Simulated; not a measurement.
# Ti3H: single-point calculation

- system: Ti3H (slab, 4 atoms in the cell)
- method: DFT, PBE, plane waves, PAW, PAW set soft_1, no spin polarisation

The structure derives from an entry of the Crystallography Open Database. Figures and captions count atoms from 1; the log counts them from 0 in places.

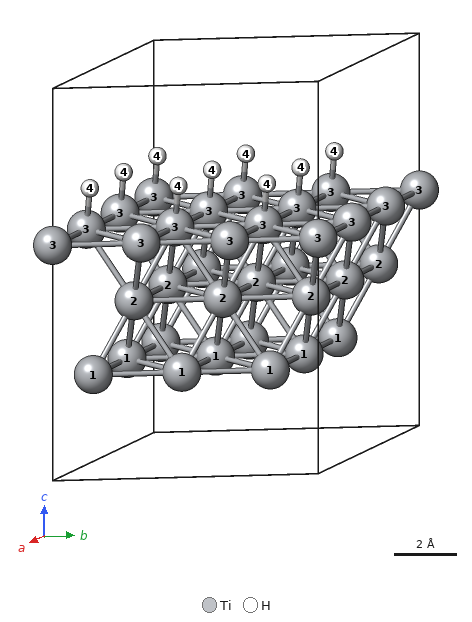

The structure as given in the input (ball-and-stick view of the 3 × 3 repeat of the cell, with the vacuum cut short, seen slightly off an axis; atoms are numbered from 1 in the order of the input). An atom can appear more than once, as a periodic image.

## Input file
```yaml
crystal:
  lattice:
    - [2.9075446931, 0.0, 0.0]
    - [-1.4537723466, 2.5180075669, 0.0]
    - [0.0, 0.0, 19.9935258482]
  atoms:
    - { symbol: Ti, position: [0.6666666667, 0.3333333334, 0.2000647625] }
    - { symbol: Ti, position: [0.3333333333, 0.6666666667, 0.3124429306] }
    - { symbol: Ti, position: [0.0, 0.0, 0.4248138079] }
    - { symbol: H, position: [0.3333333333, 0.1666666666, 0.5011052856] }
basis:
  ecutwfc: 420
kpoints:
  mp_grid: { grid: [11, 11, 1], shift: [0.5, 0.5, 0.0] }
hamiltonian:
  xc: pbe
  pseudopotentials: { kind: paw, paw: { folder: soft_1 } }
scf:
  occupations: { method: methfessel_paxton, width: 0.1 }
output:
  forces: true
  eigenvalues: true
efield:
  axis: 3
  dipole_correction: true
  ramp_width: 0.04
```

Run as:
```bash
dft run input.yaml --threads 1 --pin off --max-ram 3072MiB --backend cpu --events-out ev --progress --plain --runs-dir out
```

## What the program printed
```
Warning: crystal.symmetry: narrowed to the stabiliser of the k-point mesh — unitary ops 2 → 1; excluded 1 operation that carries a point of the 11×11×1 mesh (shift [0.5, 0.5, 0]) off the mesh (the run samples exactly the mesh kpoints.mp_grid names, as under crystal.symmetry.detect: false, and its converged state has the mesh's symmetry, not the crystal's; ε∞, the Born charges and the force constants of a linear response (`dielectric:` by the response, `phonons.method: dfpt`) are averaged over those of the crystal's operations that the state keeps within a tolerance, where `mesh_tensors`, `unaveraged_element` or `gamma_mean_max_change_ev_ang2` stands beside them; a row that `dielectric.field_direction` solves alone is averaged likewise, with nothing beside; a Γ-centred mesh of equal divisions is mapped onto itself by every operation and keeps the whole group, as does a half-shifted one under kpoints.further_shifts: images)
Engine: dft, aarch64-unknown-linux-gnu
Pseudopotentials: kind: paw
Pseudopotential: Ti, paw, valence charge 12, recommended cutoff 420 eV (normal), [file]
Pseudopotential: H, paw, valence charge 1, recommended cutoff 420 eV (normal), [file]
Functional definition: PBE
  parameter kappa = 0.804
  parameter beta = 0.06672455060314922
  exchange = pbe_x(kappa = kappa, mu = beta*pi^2/3)
  correlation = pbe_c(beta = beta)
Crystal: 4 atoms, lattice volume = 146.377 Å³
Basis set: ecut = 420 eV, 2839 PW (Γ), exchange–correlation on 40×40×270 points (8 copies of the dense FFT grid, shifted against one another)
Bands: 23, of which v1, the nominal top of the filled ones, is band 19 counted from 1 (18 counted from 0)
Symmetry: 1 space group operations
k-points: 61 of 121 (time reversal used)
Non-local potential: Ti, projectors of the file, l = 0: 3, l = 1: 2, l = 2: 3, l = 3: 1
Non-local potential: H, projectors of the file, l = 0: 2, l = 1: 1
PAW form: soft (Blöchl's): semilocal exchange-correlation on the pseudo side does not see the compensation charge
PAW one-centre angular grid: Ti, 590 points (default); XC on 64 Gauss nodes
PAW one-centre angular grid: H, 110 points (default); XC on 64 Gauss nodes
Initial density: superposition of atomic densities (neutral atoms: chi_scale 0, normalization atom)
Initial wavefunctions: pseudopotential atomic-orbital guess
Functional: x = pbe(κ = 0.804, μ = 0.2195149727645171), c = pbe(β = 0.06672455060314922)
SCF iter   1: F=—  HF=-7515.743434 eV  |F-HF|=—  |Δ(HF+E_count)|=         —  Δρ=5.86e-2  dr2=3.69e1  ethr=3.10e-3  p=0.000 e·Å  D=2.57e-6 V/Å  ΔV_dip=-0.00 eV  dr2_dipole=6.02e0  V_vac-E_F(+/−)=8.11/8.11 eV  ⟨swp⟩=8.0  Hψ=7273  notcnv=0
efield: sawtooth ramp at fractional position 0.8306 (placed from the atoms, in the widest stretch of the axis that holds none; the zero of the levels goes with the place), width 0.0400; the density the first Hamiltonian is built on has a dipole p = 0.000 e·Å; the dipole correction subtracts the counter field D = 2.57e-6 V/Å, which shifts the + side's vacuum level by -0.00 eV against the − side's; the planar-averaged density in the ramp window peaks in size at 3.9e-6 e/Å³
preconditioner: auto → LDOS  [metal: Δε(μ)=0.027 eV  Ē_g=3.047 eV  σ=0.100 eV  W_gap=0.23  n_scr=12 (ndim 8)  ℏωp=11.1 eV  f_vac=0.522  D(μ)=2.62/eV (n_scr^D=10)  β→1.0]
SCF iter   2: F=—  HF=-7530.175447 eV  |F-HF|=—  |Δ(HF+E_count)|=    1.44e1  S|Δr|=    0.00e0  Δρ=1.15e-1  dr2=6.46e2  ethr=3.10e-3  p=-0.450 e·Å  D=-5.57e-1 V/Å  ΔV_dip=11.13 eV  dr2_dipole=4.06e2  V_vac-E_F(+/−)=6.59/-4.54 eV  ⟨swp⟩=13.9  Hψ=12718  notcnv=0  defer=15  recentre
SCF iter   3: F=—  HF=-7514.148431 eV  |F-HF|=—  |Δ(HF+E_count)|=    1.60e1  S|Δr|=    0.00e0  Δρ=3.61e-2  dr2=1.73e1  ethr=3.10e-3  p=-0.031 e·Å  D=-3.85e-2 V/Å  ΔV_dip=0.77 eV  dr2_dipole=3.88e0  V_vac-E_F(+/−)=7.82/7.09 eV  ⟨swp⟩=10.5  Hψ=8962  notcnv=0  defer=9
SCF iter   4: F=—  HF=-7513.335047 eV  |F-HF|=—  |Δ(HF+E_count)|=   8.13e-1  S|Δr|=    0.00e0  Δρ=7.79e-3  dr2=3.47e-1  ethr=3.10e-3  p=0.163 e·Å  D=2.02e-1 V/Å  ΔV_dip=-4.03 eV  dr2_dipole=1.15e-1  V_vac-E_F(+/−)=6.14/10.13 eV  ⟨swp⟩=5.2  Hψ=3416  notcnv=0  defer=8
SCF iter   5: F=—  HF=-7513.227180 eV  |F-HF|=—  |Δ(HF+E_count)|=   1.08e-1  S|Δr|=    0.00e0  Δρ=5.14e-3  dr2=2.50e-1  ethr=9.37e-4  p=0.082 e·Å  D=1.02e-1 V/Å  ΔV_dip=-2.03 eV  dr2_dipole=2.01e-5  V_vac-E_F(+/−)=6.04/8.04 eV  ⟨swp⟩=2.8  Hψ=2035  notcnv=0  defer=5
SCF iter   6: F=—  HF=-7513.181791 eV  |F-HF|=—  |Δ(HF+E_count)|=   4.54e-2  S|Δr|=    0.00e0  Δρ=4.51e-3  dr2=1.17e-1  ethr=6.75e-4  p=-0.080 e·Å  D=-9.86e-2 V/Å  ΔV_dip=1.97 eV  dr2_dipole=2.56e-2  V_vac-E_F(+/−)=5.31/3.36 eV  ⟨swp⟩=2.9  Hψ=2266  notcnv=0  defer=4
SCF iter   7: F=—  HF=-7513.182044 eV  |F-HF|=—  |Δ(HF+E_count)|=   2.52e-4  S|Δr|=    0.00e0  Δρ=1.35e-3  dr2=3.06e-2  ethr=3.17e-4  p=-0.105 e·Å  D=-1.30e-1 V/Å  ΔV_dip=2.60 eV  dr2_dipole=2.80e-2  V_vac-E_F(+/−)=5.66/3.07 eV  ⟨swp⟩=2.2  Hψ=2467  notcnv=0  defer=4
SCF iter   8: F=—  HF=-7513.172411 eV  |F-HF|=—  |Δ(HF+E_count)|=   9.63e-3  S|Δr|=    0.00e0  Δρ=7.22e-4  dr2=4.69e-3  ethr=8.26e-5  p=-0.069 e·Å  D=-8.48e-2 V/Å  ΔV_dip=1.70 eV  dr2_dipole=1.02e-3  V_vac-E_F(+/−)=5.59/3.90 eV  ⟨swp⟩=2.1  Hψ=1727  notcnv=0  defer=3
SCF iter   9: F=—  HF=-7513.171382 eV  |F-HF|=—  |Δ(HF+E_count)|=   1.03e-3  S|Δr|=    0.00e0  Δρ=3.28e-4  dr2=2.90e-3  ethr=1.27e-5  p=-0.035 e·Å  D=-4.34e-2 V/Å  ΔV_dip=0.87 eV  dr2_dipole=1.31e-3  V_vac-E_F(+/−)=5.65/4.78 eV  ⟨swp⟩=2.7  Hψ=1891  notcnv=0  defer=3
SCF iter  10: F=—  HF=-7513.171223 eV  |F-HF|=—  |Δ(HF+E_count)|=   1.59e-4  S|Δr|=    0.00e0  Δρ=1.07e-4  dr2=2.00e-4  ethr=7.84e-6  p=-0.040 e·Å  D=-4.97e-2 V/Å  ΔV_dip=0.99 eV  dr2_dipole=1.20e-4  V_vac-E_F(+/−)=5.64/4.64 eV  ⟨swp⟩=1.7  Hψ=1522  notcnv=0  defer=2
SCF iter  11: F=—  HF=-7513.171229 eV  |F-HF|=—  |Δ(HF+E_count)|=   6.20e-6  S|Δr|=    0.00e0  Δρ=4.56e-5  dr2=8.86e-6  ethr=5.40e-7  p=-0.042 e·Å  D=-5.19e-2 V/Å  ΔV_dip=1.04 eV  dr2_dipole=2.79e-6  V_vac-E_F(+/−)=5.64/4.60 eV  ⟨swp⟩=2.1  Hψ=1835  notcnv=0  defer=2
SCF iter  12: F=—  HF=-7513.171267 eV  |F-HF|=—  |Δ(HF+E_count)|=   3.82e-5  S|Δr|=    0.00e0  Δρ=1.45e-5  dr2=3.17e-6  ethr=2.40e-8  p=-0.042 e·Å  D=-5.24e-2 V/Å  ΔV_dip=1.05 eV  dr2_dipole=1.71e-6  V_vac-E_F(+/−)=5.64/4.59 eV  ⟨swp⟩=2.3  Hψ=1680  notcnv=0  defer=2
SCF iter  13: F=-7513.171268 eV  HF=-7513.171268 eV  |F-HF|=6.81e-9  |Δ(HF+E_count)|=   3.52e-7  S|Δr|=    0.00e0  Δρ=4.43e-6  dr2=4.38e-8  ethr=2.70e-10  p=-0.043 e·Å  D=-5.26e-2 V/Å  ΔV_dip=1.05 eV  dr2_dipole=9.10e-9  V_vac-E_F(+/−)=5.64/4.59 eV  ⟨swp⟩=11.6  Hψ=10216  notcnv=0
SCF 1 converged in 13 iterations: F = -7513.171268 eV  dr2 = 4.38e-8
  greatest PAW one-centre occupation: 0.999 electrons in one spin orbital (limit 2), on the Ti atom at site 1 (counted from 0), in its partial waves of l = 0
```

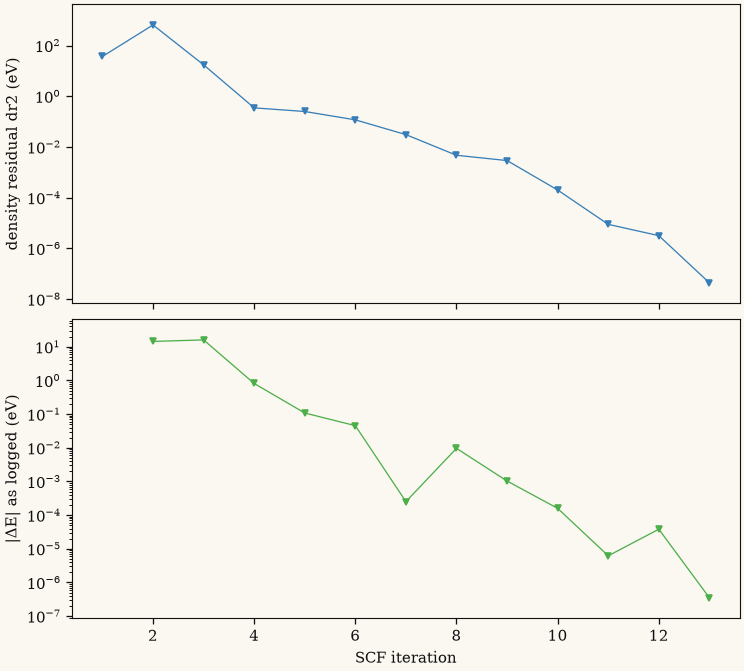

Convergence of the self-consistent field: density residual dr2 and size of the energy change against the SCF iteration. The residual comes down, with one marked jump up, by a factor of about 20, at step 2.

```
SCF converged after 13 iterations
Stability not checked: this state was not tested for a lower state beside it, because cold or Methfessel-Paxton smearing, or corrected tetrahedra, fill the levels in a way that the test cannot read (fill_not_monotonic; see scf.lower_state_search)
Free energy (F): -7513.171268 eV
Harris-Foulkes:  -7513.171268 eV  (|F-HF|=6.81e-9)
Internal energy: -7513.171387 eV  (E = F + TS)
E sigma→0 (E₀):  -7513.171298 eV
Entropy (-TS):   0.000119 eV (0.030 meV/atom)
Fermi energy:    1.630953 eV
Dipole field:    D = -0.052449 V/Å  (p = -0.042428 e·Å, saw-weighted, corrected)
Work function:   Φ+ = 5.6364 eV   Φ− = 4.5876 eV
Levels:          The Fermi level and band energies are counted from a zero that moves with the ramp; work functions are not
--- Per-component energies (eV) ---
  E_band       = -895.284839
  E_kinetic    = 857.029865
  E_local      = -27318.024699  (includes V_loc(G=0)·N_el)
  E_nonlocal   = 182.844704
  E_hartree    = 13176.876193
  E_xc         = -356.140121
  E_vxc        = -446.157593  (∫ρ·V_xc dr)
  E_paw        = -3127.662157  (= ΣΔE_a)
  E_vpaw       = -523.442909  (= ΣTr[D̂ρ^β])
  E_aug_tail   = -0.001130  (compensation charges beyond the density's cutoff)
  E_efield     = 0.001113  (sawtooth field / dipole correction)
  E_vefield    = -1.279941  (∫n·V_field dr)
  E_ewald      = 9071.904845
  E_smearing   = 0.000119  (= −TS)
  E_closure    = 0.000000  (closes the sum)
  Σ components = -7513.171268   (vs F -7513.171268, Δ=0.00e0)
--- Forces (eV/Å), atoms counted from 1 ---
  atom   1  Ti     0.00387469    -0.00193854     0.08540055
  atom   2  Ti     0.02036291     0.01905548    -0.42081148
  atom   3  Ti    -1.19222143    -0.69034257     0.35126949
  atom   4  H      1.16798725     0.67322841    -0.01597577
  max |Σ_I F_I| component: 1.17e-4 eV/Å
--- Band table (eV; the first three rows and the last of 61) ---
  k-point 0: bands = ["-55.2000", "-55.1427", "-54.8677", "-31.6722", "-31.4791", "-31.2284", "-31.1604", "-31.1476", "-31.1331", "-30.9878", "-30.8831", "-30.8620", "-4.1013", "-3.0553", "-1.5505", "-0.5416", "1.5473", "2.0022", "2.2780", "2.3358", "2.4319", "2.4812", "2.5904"]
  k-point 1: bands = ["-55.1840", "-55.1269", "-54.8551", "-31.6407", "-31.4794", "-31.3167", "-31.2568", "-31.1817", "-31.1552", "-30.9852", "-30.9630", "-30.8827", "-3.5865", "-2.5978", "-1.1347", "-0.2194", "1.3701", "1.5174", "1.9466", "2.0544", "2.3707", "2.6599", "2.8138"]
  k-point 2: bands = ["-55.1605", "-55.1035", "-54.8366", "-31.6020", "-31.5023", "-31.4302", "-31.3906", "-31.2177", "-31.1889", "-31.0683", "-30.9940", "-30.9121", "-2.7892", "-1.9093", "-0.6336", "0.1997", "0.9017", "1.2144", "1.6317", "1.8386", "2.3035", "2.7577", "2.9801"]
  k-point 60: bands = ["-55.1173", "-55.0599", "-54.8027", "-31.7400", "-31.6532", "-31.5865", "-31.4092", "-31.2696", "-31.2413", "-31.2092", "-31.0329", "-30.9599", "-1.3404", "-0.8306", "-0.3839", "0.0351", "0.2600", "0.9586", "2.0645", "2.4228", "2.6147", "3.0650", "3.2894"]
```

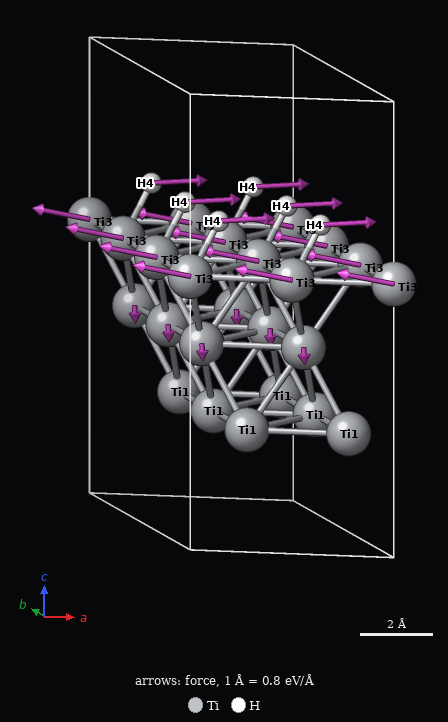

Forces on the atoms as pink arrows (ball-and-stick view of the 2 × 3 repeat of the cell, with the vacuum cut short, seen slightly off an axis; atoms are numbered from 1 in the order of the input); the smallest are left out. The largest act on Ti3 (1.42 eV/Å); H4 (1.35 eV/Å). The geometry is not a stationary point of this energy.

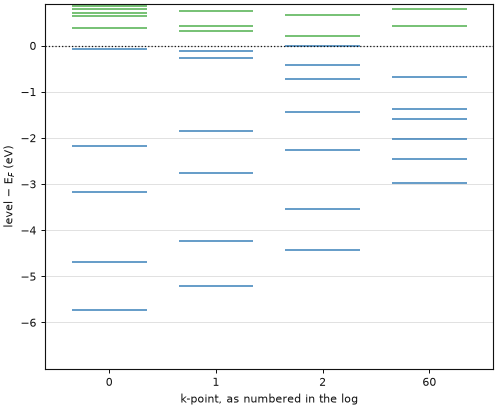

Kohn–Sham levels near the Fermi level (dotted) at the few k-points that the log prints; levels within 0.02 eV of each other stand side by side. The system is metallic on the full mesh.

## Key numbers

```tsv
quantity	value
outcome	converged
electrons treated	37
free energy	−7513.1713 eV
Fermi energy	1.631 eV
gap on the k-point mesh	none (metallic)
largest force (length of the vector)	1.422 eV/Å
hardware	1 thread of Arm Neoverse V1, 24 GiB of memory available, shared host
wall time	40 s
peak memory	0.42 GiB
```

## Remarks

Settings noted for this run: kpoints.mp_grid.shift set to [0.5, 0.5, 0.0]; scf.occupations.method set to methfessel_paxton (from gaussian); kpoints.mp_grid.grid set to [11, 11, 1] (from [9, 9, 1]). Notes on the run: the k-point mesh lowers the symmetry that the run can use.
